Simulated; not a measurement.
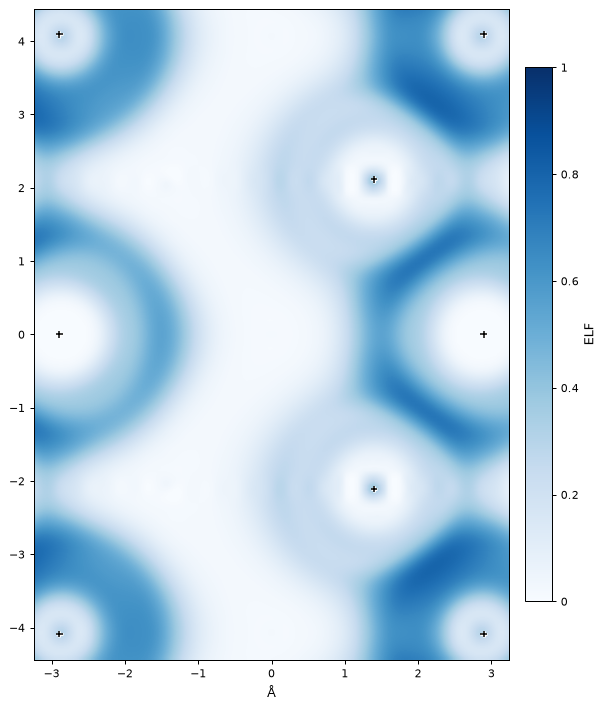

The electron localisation function on a plane through atoms (crosses mark nuclei in the plane).

All numbers below come from DFT, r2SCAN, plane waves, PAW.

Candidates:
A. HfO2, a = 4.84 Å, b = 4.84 Å, c = 3.22 Å, α = 90.00°, β = 90.00°, γ = 90.00°. Space group P4₂/mnm; a structure from a database of computed crystals, not necessarily the ambient phase; started from the database structure prototype, which need not be the ambient phase.
B. Ga4SbAs3, a = 5.79 Å, b = 5.79 Å, c = 5.79 Å, α = 90.00°, β = 90.00°, γ = 90.00°. Space group P-43m; started from the ordered alloy on zincblende lattice prototype, which need not be the ambient phase.

**Which system is this?**

Candidate B: Ga4SbAs3 on the (11̄0) plane of the conventional cell, which holds As, Ga and Sb. Ga–As (2.48 Å): the ELF peaks at about 0.80 between the atoms: a covalent bond. Ga–Sb (2.59 Å): the ELF peaks at about 0.75 between the atoms.

Two timed runs behind this (r2SCAN relaxation; inputs of 6 to 8 atoms) took 37 s of wall time each, on 4 threads of Arm Neoverse V1. The hosts were shared, and the program was a development build.
